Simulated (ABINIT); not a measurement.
## Run report: Al, geometry relaxation (part 3 of 3)

The same run, continued: Al (P6₃/mmc, 2 atoms in the cell); Kohn-Sham DFT of a periodic cell, LDA, PseudoDojo NC SR LDA v0.4 stringent, no spin polarisation (ABINIT 10.8.3); cutoff 598.65 eV, 8×8×4 k-mesh, fermi-dirac of 0.05 eV. The structure derives from a Materials Project entry.

Geometry of the input (Å; fractional positions):
```
2.8125  0.0000  0.0000
-1.4062  2.4357  0.0000
0.0000  0.0000  4.8669
Al 0.3333  0.6667  0.2500
Al 0.6667  0.3333  0.7500
```

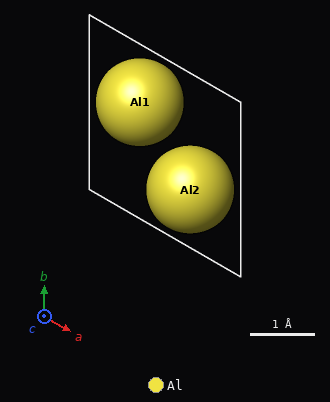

The geometry at step 3 of the log (spheres-only view of the cell of the calculation, along the c axis; atoms are numbered from 1 in the order of the input).

**Log, continued**
```
--- !BeginCycle
iteration_state: {dtset: 1, itime: 6, icycle: 1, }
solver: {iscf: 7, nstep: 80, nline: 4, wfoptalg: 0, }
tolerances: {tolvrs: 1.00E-12, }
...

     iter   Etot(hartree)      deltaE(h)  residm     vres2
 ETOT  1  -4.7211595469124    -4.721E+00 2.739E-08 1.056E-05
 ETOT  2  -4.7211595488564    -1.944E-09 5.402E-09 2.341E-07
 ETOT  3  -4.7211595488935    -3.712E-11 1.376E-09 1.047E-09
 ETOT  4  -4.7211595488937    -1.465E-13 1.976E-09 1.453E-12
 ETOT  5  -4.7211595488936     3.020E-14 5.939E-10 7.362E-15

 At SCF step    5       vres2   =  7.36E-15 < tolvrs=  1.00E-12 =>converged.

 Cartesian components of stress tensor (hartree/bohr^3)
  sigma(1 1)= -1.43876053E-06  sigma(3 2)=  0.00000000E+00
  sigma(2 2)= -1.43876053E-06  sigma(3 1)=  0.00000000E+00
  sigma(3 3)= -8.28381950E-06  sigma(2 1)= -1.61044840E-15

--- !ResultsGS
iteration_state: {dtset: 1, itime: 6, icycle: 1, }
comment   : Summary of ground state results
lattice_vectors:
- [  5.1796217,   0.0000000,   0.0000000, ]
- [ -2.5898109,   4.4856840,   0.0000000, ]
- [  0.0000000,   0.0000000,   9.2358409, ]
lattice_lengths: [   5.17962,    5.17962,    9.23584, ]
lattice_angles: [ 90.000,  90.000, 120.000, ] # degrees, (23, 13, 12)
lattice_volume:   2.1458688E+02
convergence: {deltae:  3.020E-14, res2:  7.362E-15, residm:  5.939E-10, diffor: null, }
etotal    :  -4.72115955E+00
entropy   :   0.00000000E+00
fermie    :   2.92390371E-01
cartesian_stress_tensor: # hartree/bohr^3
- [ -1.43876053E-06,  -1.61044840E-15,   0.00000000E+00, ]
- [ -1.61044840E-15,  -1.43876053E-06,   0.00000000E+00, ]
- [  0.00000000E+00,   0.00000000E+00,  -8.28381950E-06, ]
pressure_GPa:   1.0946E-01
xred      :
- [  3.3333E-01,   6.6667E-01,   2.5000E-01, Al]
- [  6.6667E-01,   3.3333E-01,   7.5000E-01, Al]
cartesian_forces: # hartree/bohr
- [  0.00000000E+00,   0.00000000E+00,  -0.00000000E+00, ]
- [  0.00000000E+00,   0.00000000E+00,  -0.00000000E+00, ]
force_length_stats: {min:   0.00000000E+00, max:   0.00000000E+00, mean:   0.00000000E+00, }
...

 Integrated electronic density in atomic spheres:
 ------------------------------------------------
 Atom  Sphere_radius  Integrated_density
    1        2.00000          0.91768620
    2        2.00000          0.91768620

---OUTPUT-----------------------------------------------------------------------

 Cartesian coordinates (xcart) [bohr]
  3.24862055634621E-11  2.99045600296405E+00  2.30896022697298E+00
  2.58981086748497E+00  1.49522800148202E+00  6.92688068091893E+00
 Reduced coordinates (xred)
  3.33333333333333E-01  6.66666666666667E-01  2.50000000000000E-01
  6.66666666666667E-01  3.33333333333333E-01  7.50000000000000E-01
 Cartesian forces (fcart) [Ha/bohr]; max,rms= 0.00000E+00 0.00000E+00 (free atoms)
  0.00000000000000E+00  0.00000000000000E+00 -0.00000000000000E+00
  0.00000000000000E+00  0.00000000000000E+00 -0.00000000000000E+00
 Gradient of E wrt nuclear positions in reduced coordinates (gred)
 -0.00000000000000E+00 -0.00000000000000E+00 -0.00000000000000E+00
 -0.00000000000000E+00 -0.00000000000000E+00 -0.00000000000000E+00
 Scale of Primitive Cell (acell) [bohr]
  5.17962173493746E+00  5.17962173490981E+00  9.23584090789191E+00
 Real space primitive translations (rprimd) [bohr]
  5.17962173493746E+00  0.00000000000000E+00  0.00000000000000E+00
 -2.58981086742000E+00  4.48568400444607E+00  0.00000000000000E+00
  0.00000000000000E+00  0.00000000000000E+00  9.23584090789191E+00
 Unitary Cell Volume (ucvol) [Bohr^3]=  2.14586879462342E+02
 Angles (23,13,12)= [degrees]
  9.00000000000000E+01  9.00000000000000E+01  1.19999999999554E+02
 Lengths [Bohr]
  5.17962173493746E+00  5.17962173490981E+00  9.23584090789191E+00
 Stress tensor in cartesian coordinates (strten) [Ha/bohr^3]
 -1.43876052592699E-06 -1.61044840202935E-15  0.00000000000000E+00
 -1.61044840202935E-15 -1.43876052567586E-06  0.00000000000000E+00
  0.00000000000000E+00  0.00000000000000E+00 -8.28381949706999E-06
 Total energy (etotal) [Ha]= -4.72115954889362E+00

 Difference of energy with previous step (new-old):
           Absolute (Ha)=-5.69055E-07
           Relative     =-1.20533E-07

--- Iteration: ( 7/50) Internal Cycle: (1/1)
--------------------------------------------------------------------------------

---SELF-CONSISTENT-FIELD CONVERGENCE--------------------------------------------

--- !BeginCycle
iteration_state: {dtset: 1, itime: 7, icycle: 1, }
solver: {iscf: 7, nstep: 80, nline: 4, wfoptalg: 0, }
tolerances: {tolvrs: 1.00E-12, }
...

     iter   Etot(hartree)      deltaE(h)  residm     vres2
 ETOT  1  -4.7211605066809    -4.721E+00 1.419E-08 1.300E-04
 ETOT  2  -4.7211605288617    -2.218E-08 1.198E-09 3.198E-06
 ETOT  3  -4.7211605293263    -4.646E-10 4.697E-10 1.536E-08
 ETOT  4  -4.7211605293284    -2.077E-12 7.419E-10 2.088E-11
 ETOT  5  -4.7211605293284     3.553E-15 1.524E-10 1.119E-13

 At SCF step    5       vres2   =  1.12E-13 < tolvrs=  1.00E-12 =>converged.

 Cartesian components of stress tensor (hartree/bohr^3)
  sigma(1 1)= -1.12499061E-09  sigma(3 2)=  0.00000000E+00
  sigma(2 2)= -1.12499036E-09  sigma(3 1)=  0.00000000E+00
  sigma(3 3)= -3.59013950E-08  sigma(2 1)= -1.62134463E-15

--- !ResultsGS
iteration_state: {dtset: 1, itime: 7, icycle: 1, }
comment   : Summary of ground state results
lattice_vectors:
- [  5.1806957,   0.0000000,   0.0000000, ]
- [ -2.5903479,   4.4866141,   0.0000000, ]
- [  0.0000000,   0.0000000,   9.2453354, ]
lattice_lengths: [   5.18070,    5.18070,    9.24534, ]
lattice_angles: [ 90.000,  90.000, 120.000, ] # degrees, (23, 13, 12)
lattice_volume:   2.1489657E+02
convergence: {deltae:  3.553E-15, res2:  1.119E-13, residm:  1.524E-10, diffor: null, }
etotal    :  -4.72116053E+00
entropy   :   0.00000000E+00
fermie    :   2.91980455E-01
cartesian_stress_tensor: # hartree/bohr^3
- [ -1.12499061E-09,  -1.62134463E-15,   0.00000000E+00, ]
- [ -1.62134463E-15,  -1.12499036E-09,   0.00000000E+00, ]
- [  0.00000000E+00,   0.00000000E+00,  -3.59013950E-08, ]
pressure_GPa:   3.7415E-04
xred      :
- [  3.3333E-01,   6.6667E-01,   2.5000E-01, Al]
- [  6.6667E-01,   3.3333E-01,   7.5000E-01, Al]
cartesian_forces: # hartree/bohr
- [ -0.00000000E+00,  -0.00000000E+00,  -0.00000000E+00, ]
- [ -0.00000000E+00,  -0.00000000E+00,  -0.00000000E+00, ]
force_length_stats: {min:   0.00000000E+00, max:   0.00000000E+00, mean:   0.00000000E+00, }
...

 Integrated electronic density in atomic spheres:
 ------------------------------------------------
 Atom  Sphere_radius  Integrated_density
    1        2.00000          0.91481499
    2        2.00000          0.91481499

---OUTPUT-----------------------------------------------------------------------

 Cartesian coordinates (xcart) [bohr]
  3.24924968670142E-11  2.99107607670989E+00  2.31133385159235E+00
  2.59034786710109E+00  1.49553803835494E+00  6.93400155477706E+00
 Reduced coordinates (xred)
  3.33333333333333E-01  6.66666666666667E-01  2.50000000000000E-01
  6.66666666666667E-01  3.33333333333333E-01  7.50000000000000E-01
 Cartesian forces (fcart) [Ha/bohr]; max,rms= 0.00000E+00 0.00000E+00 (free atoms)
 -0.00000000000000E+00 -0.00000000000000E+00 -0.00000000000000E+00
 -0.00000000000000E+00 -0.00000000000000E+00 -0.00000000000000E+00
 Gradient of E wrt nuclear positions in reduced coordinates (gred)
  0.00000000000000E+00 -0.00000000000000E+00  0.00000000000000E+00
  0.00000000000000E+00 -0.00000000000000E+00  0.00000000000000E+00
 Scale of Primitive Cell (acell) [bohr]
  5.18069573416970E+00  5.18069573414204E+00  9.24533540636941E+00
 Real space primitive translations (rprimd) [bohr]
  5.18069573416970E+00  0.00000000000000E+00  0.00000000000000E+00
 -2.59034786703611E+00  4.48661411506483E+00  0.00000000000000E+00
  0.00000000000000E+00  0.00000000000000E+00  9.24533540636941E+00
 Unitary Cell Volume (ucvol) [Bohr^3]=  2.14896566312434E+02
 Angles (23,13,12)= [degrees]
  9.00000000000000E+01  9.00000000000000E+01  1.19999999999554E+02
 Lengths [Bohr]
  5.18069573416970E+00  5.18069573414204E+00  9.24533540636941E+00
 Stress tensor in cartesian coordinates (strten) [Ha/bohr^3]
 -1.12499060785890E-09 -1.62134462797146E-15  0.00000000000000E+00
 -1.62134462797146E-15 -1.12499035510426E-09  0.00000000000000E+00
  0.00000000000000E+00  0.00000000000000E+00 -3.59013950119720E-08
 Total energy (etotal) [Ha]= -4.72116052932837E+00

 Difference of energy with previous step (new-old):
           Absolute (Ha)=-9.80435E-07
           Relative     =-2.07668E-07

 At Broyd/MD step   7, gradients are converged :
  max grad (force/stress) = 3.5901E-06 < tolmxf= 2.0000E-05 ha/bohr (free atoms)

================================================================================

 ----iterations are completed or convergence reached----

 Mean square residual over all n,k,spin=   11.149E-13; max=  15.236E-11
 reduced coordinates (array xred) for    2 atoms
       0.333333333333      0.666666666667      0.250000000000
       0.666666666667      0.333333333333      0.750000000000
 rms dE/dt=  0.0000E+00; max dE/dt=  0.0000E+00; dE/dt below (all hartree)
    1       0.000000000000      0.000000000000      0.000000000000
    2       0.000000000000      0.000000000000      0.000000000000

 cartesian coordinates (angstrom) at end:
    1      0.00000000001719     1.58280929479823     1.22310520022156
    2      1.37075305865116     0.79140464739912     3.66931560066468

 cartesian forces (hartree/bohr) at end:
    1     -0.00000000000000    -0.00000000000000    -0.00000000000000
    2     -0.00000000000000    -0.00000000000000    -0.00000000000000
 frms,max,avg= 0.0000000E+00 0.0000000E+00   0.000E+00  0.000E+00  0.000E+00 h/b

 cartesian forces (eV/Angstrom) at end:
    1     -0.00000000000000    -0.00000000000000    -0.00000000000000
    2     -0.00000000000000    -0.00000000000000    -0.00000000000000
 frms,max,avg= 0.0000000E+00 0.0000000E+00   0.000E+00  0.000E+00  0.000E+00 e/A
 length scales=  5.180695734170  5.180695734142  9.245335406369 bohr
              =  2.741506117285  2.741506117270  4.892420800886 angstroms
 Fermi (or HOMO) energy (hartree) =   0.29198   Average Vxc (hartree)=  -0.36969
 Eigenvalues (hartree) for nkpt=  30  k points:
 kpt#   1, nband=  7, wtk=  0.00391, kpt=  0.0000  0.0000  0.0000 (reduced coord)
  -0.12589    0.08841    0.10346    0.68638    0.72209    0.74021    0.74021
      occupation numbers for kpt#   1
   2.00000    2.00000    2.00000    0.00000    0.00000    0.00000    0.00000
 prteigrs : prtvol=0 or 1, do not print more k-points.

--- !EnergyTerms
iteration_state     : {dtset: 1, itime: 7, icycle: 1, }
comment             : Components of total free energy in Hartree
kinetic             :  1.76252255199484E+00
hartree             :  8.94429364670751E-03
xc                  : -2.24408796910222E+00
Ewald energy        : -5.46114683134520E+00
psp_core            :  3.20744872244876E-02
local_psp           :  3.23977254546616E-01
non_local_psp       :  8.56892547843775E-01
internal            : -4.72082366519100E+00
'-kT*entropy'       : -3.36864137372255E-04
total_energy        : -4.72116052932837E+00
total_energy_eV     : -1.28469322692834E+02
band_energy         :  7.56202540003876E-01
...

 Cartesian components of stress tensor (hartree/bohr^3)
  sigma(1 1)= -1.12499061E-09  sigma(3 2)=  0.00000000E+00
  sigma(2 2)= -1.12499036E-09  sigma(3 1)=  0.00000000E+00
  sigma(3 3)= -3.59013950E-08  sigma(2 1)= -1.62134463E-15

-Cartesian components of stress tensor (GPa)         [Pressure=  3.7415E-04 GPa]
- sigma(1 1)= -3.30983664E-05  sigma(3 2)=  0.00000000E+00
- sigma(2 2)= -3.30983590E-05  sigma(3 1)=  0.00000000E+00
- sigma(3 3)= -1.05625551E-03  sigma(2 1)= -4.77016058E-11

== END DATASET(S) ==============================================================
================================================================================

 -outvars: echo values of variables after computation  --------
            acell      5.1806957342E+00  5.1806957341E+00  9.2453354064E+00 Bohr
           etotal     -4.7211605293E+00
            fcart     -0.0000000000E+00 -0.0000000000E+00 -0.0000000000E+00
                      -0.0000000000E+00 -0.0000000000E+00 -0.0000000000E+00
            rprim      1.0000000000E+00  0.0000000000E+00  0.0000000000E+00
                      -4.9999999999E-01  8.6602540379E-01  0.0000000000E+00
                       0.0000000000E+00  0.0000000000E+00  1.0000000000E+00
           strten     -1.1249906079E-09 -1.1249903551E-09 -3.5901395012E-08
                       0.0000000000E+00  0.0000000000E+00 -1.6213446280E-15
           xangst      1.7194288856E-11  1.5828092948E+00  1.2231052002E+00
                       1.3707530587E+00  7.9140464740E-01  3.6693156007E+00
             xred      3.3333333333E-01  6.6666666667E-01  2.5000000000E-01
                       6.6666666667E-01  3.3333333333E-01  7.5000000000E-01
 Calculation completed.
```

**Trajectory as extended XYZ (Å, eV, eV/Å), 7 frames, from step=0 to step=6**
```
2
Lattice="2.8125 0.0000 0.0000 -1.4062 2.4357 0.0000 0.0000 0.0000 4.8669" Properties=species:S:1:pos:R:3:forces:R:3 step=0 energy=-128.43552
Al    0.0000    1.6238    1.2167    0.0000   0.0000   0.0000
Al    1.4062    0.8119    3.6501    0.0000   0.0000   0.0000
2
Lattice="2.7972 0.0000 0.0000 -1.3986 2.4225 0.0000 0.0000 0.0000 4.8660" Properties=species:S:1:pos:R:3:forces:R:3 step=1 energy=-128.44684
Al    0.0000    1.6150    1.2165    0.0000   0.0000   0.0000
Al    1.3986    0.8075    3.6495    0.0000   0.0000   0.0000
2
Lattice="2.6699 0.0000 0.0000 -1.3349 2.3122 0.0000 0.0000 0.0000 4.8996" Properties=species:S:1:pos:R:3:forces:R:3 step=2 energy=-128.42682
Al    0.0000    1.5414    1.2249    0.0000   0.0000   0.0000
Al    1.3349    0.7707    3.6747    0.0000   0.0000   0.0000
2
Lattice="2.7471 0.0000 0.0000 -1.3736 2.3791 0.0000 0.0000 0.0000 4.8823" Properties=species:S:1:pos:R:3:forces:R:3 step=3 energy=-128.46894
Al    0.0000    1.5860    1.2206    0.0000   0.0000   0.0000
Al    1.3736    0.7930    3.6617    0.0000   0.0000   0.0000
2
Lattice="2.7408 0.0000 0.0000 -1.3704 2.3736 0.0000 0.0000 0.0000 4.8861" Properties=species:S:1:pos:R:3:forces:R:3 step=4 energy=-128.46928
Al    0.0000    1.5824    1.2215    0.0000   0.0000   0.0000
Al    1.3704    0.7912    3.6646    0.0000   0.0000   0.0000
2
Lattice="2.7409 0.0000 0.0000 -1.3705 2.3737 0.0000 0.0000 0.0000 4.8874" Properties=species:S:1:pos:R:3:forces:R:3 step=5 energy=-128.46930
Al    0.0000    1.5825    1.2218    0.0000   0.0000   0.0000
Al    1.3705    0.7912    3.6655    0.0000   0.0000   0.0000
2
Lattice="2.7415 0.0000 0.0000 -1.3708 2.3742 0.0000 0.0000 0.0000 4.8924" Properties=species:S:1:pos:R:3:forces:R:3 step=6 energy=-128.46932
Al    0.0000    1.5828    1.2231    0.0000   0.0000   0.0000
Al    1.3708    0.7914    3.6693    0.0000   0.0000   0.0000
```

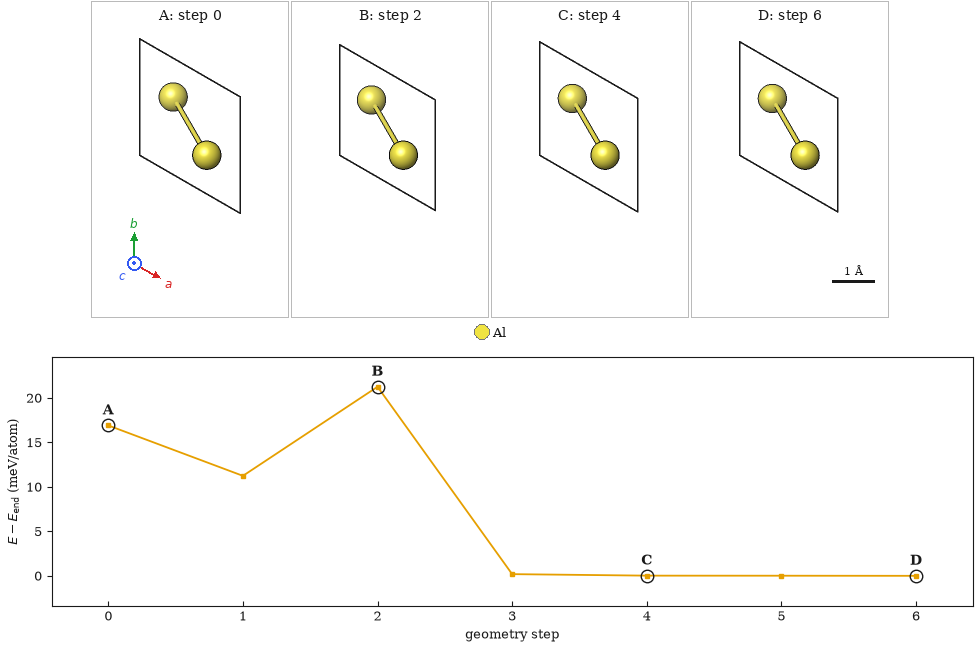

Frames of the relaxation (ball-and-stick view of the cell of the calculation, along the c axis) above the curves, on which the letters mark them (steps are counted from 0).

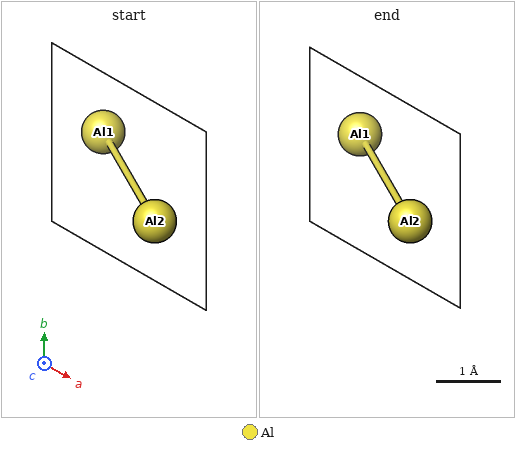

Before (left) and after (right) the relaxation, at one scale (ball-and-stick view of the cell of the calculation, along the c axis). After 6 geometry steps the energy has fallen by 16.9 meV per atom. All forces vanish by symmetry, so only the cell relaxes. No atom moves by more than 0.005 Å relative to the cell. The volume changes by −4.5 %, with a = b 2.812 → 2.742 Å (−2.5 %), c 4.867 → 4.892 Å (+0.5 %). Among the contacts that change: Al1–Al1 2.812 → 2.742 Å, Al1–Al2 2.925 → 2.914 Å. The space group stays P6_3/mmc (No. 194). (Atoms are counted from 1 in the order of the input.)

The command was `abinit run.abi > log 2>&1`.
